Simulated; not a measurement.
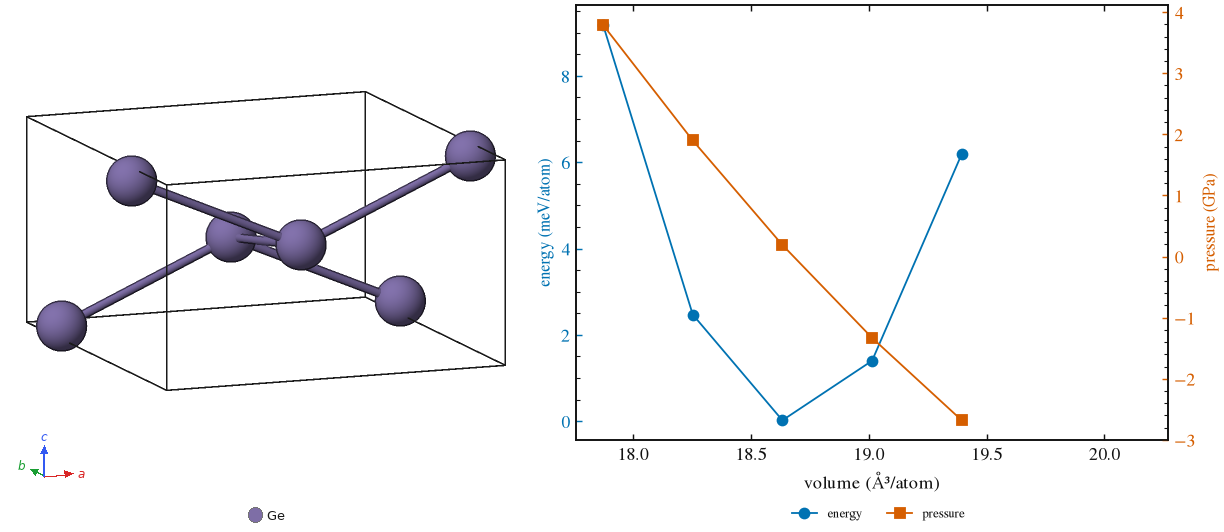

The picture above shows the energy and pressure against volume for Ge, space group Imma (No. 74). The conventional cell is drawn beside the plot.

Cell as given: a = 3.914 Å, b = 3.914 Å, c = 3.914 Å, α = 100.77°, β = 94.74°, γ = 136.93°; 2 atoms.

How it was computed, with an electronic-structure code: plane-wave DFT, no spin polarisation; energies at scaled volumes of the given cell, shape and fractions fixed, counted from the fit's minimum, third-order Birch-Murnaghan fit. Level: r2SCAN.

```csv
setting,value
k mesh,11×11×11
occupations,Fermi–Dirac
smearing width,0.05 eV
potentials,built-in PAW
wave cutoff,500 eV
density cutoff,2000 eV
```

The points at volume 19.78 Å³/atom and 20.16 Å³/atom are left out of the plot. What values does the calculation give there?

```csv
volume (Å³/atom),energy (meV/atom),pressure (GPa)
19.78,13.99,-3.87
20.16,24.45,-4.92
```

Keep in mind: the atomic fractions, and in a volume scan the shape, are frozen while scaling, which makes layered, chain and framework solids too stiff.

Run time: the r2SCAN equation of state behind this (2 atoms in its input) took 61 s on 2 threads of Arm Neoverse V2. The host was shared, so the time is rough. The program was a development build.
